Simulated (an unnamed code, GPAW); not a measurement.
Misses of the computed equilibrium volume against measured values for 6 crystals, in order of the measured value (10.09 to 22.75 Å³/atom). Calculated with the unnamed code, GPAW for static lattices; spin-orbit coupling is off unless named.

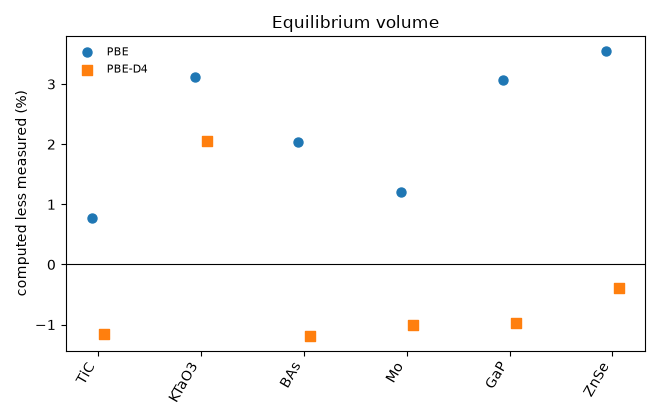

> Which level lies closest to the measurements, and where is the worst miss?

PBE-D4 lies closest. Mean absolute errors: PBE-D4 1.1, PBE 2.3 %; mean signed errors: PBE +2.3, PBE-D4 -0.4. The worst miss is PBE on ZnSe (+3.6). Measured values as reported or quoted in pmc:10995952, doi:10.1021/acs.cgd.3c01337; pmc:8230697, doi:10.3390/ma14123222; pmc:9320402, doi:10.3390/ma15145002; arxiv:1906.04101; pmc:5456621, doi:10.3390/ma9100834; arxiv:2208.05712.

The unnamed code was a development build.
